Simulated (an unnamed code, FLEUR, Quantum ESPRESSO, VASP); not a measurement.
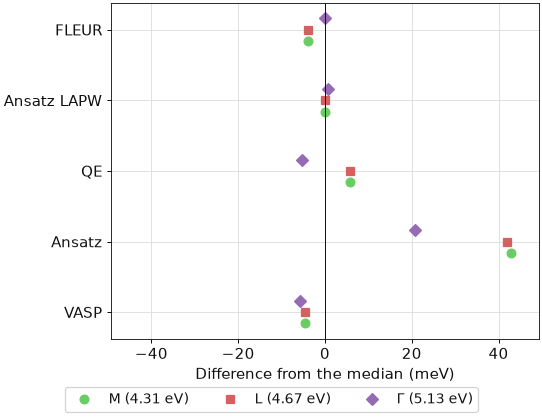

Lowest conduction level at each named k point, counted from the valence-band top at Γ, for C, space group P6_3/mmc, 8 atoms in the cell; a = 2.522 Å, c = 8.237 Å (hexagonal axes). Five runs by four programs used PBEsol (no spin polarisation, no spin-orbit coupling) on the same cell and 12×12×4 k mesh. The plot shows each result less the median of the plane-wave and all-electron runs, which the legend gives.

Q: What spread should one expect between these programs?

A: The plane-wave and all-electron programs (FLEUR, the unnamed code, unnamed-code LAPW, VASP and Quantum ESPRESSO) agree within 48 meV at these points.

| program | kind | valence electrons | M (eV) | L (eV) | Γ (eV) |
| --- | --- | --- | --- | --- | --- |
| VASP | plane waves | 32 | 4.309 | 4.670 | 5.125 |
| unnamed code | plane waves | 32 | 4.356 | 4.716 | 5.151 |
| Quantum ESPRESSO | plane waves | 32 | 4.319 | 4.680 | 5.125 |
| unnamed-code LAPW | all-electron | – | 4.313 | 4.674 | 5.131 |
| FLEUR | all-electron | – | 4.310 | 4.671 | 5.131 |

Settings. VASP PAW PBE potentials, release 64 (C), 520 eV cutoff, Fermi-Dirac smearing of 0.05 eV (VASP). PseudoDojo stringent (PBEsol files), 1116 eV cutoff, Fermi-Dirac smearing of 0.05 eV (unnamed code). GBRV 1.5 PBEsol, 612 eV cutoff, Fermi-Dirac smearing of 0.05 eV (Quantum ESPRESSO 7.5). all-electron LAPW, Fermi-Dirac smearing of 0.05 eV (unnamed code). all-electron, Fermi-Dirac smearing of 0.05 eV (FLEUR MaX-R8.1 (later development tree)).

LDA, GGA and most meta-GGA functionals understate gaps. This is a hexagonal form of diamond, not graphite. VASP: the PAW data sets were made with another functional.

Wall times with 8 atoms in the input: PBEsol band structure in the unnamed code (2 runs), 8.4 to 12 s each on 2 to 4 threads. They ran on various Arm Neoverse and Intel Xeon processors. The times give a sense of scale. The hosts were shared with other jobs. The unnamed code was a development build.
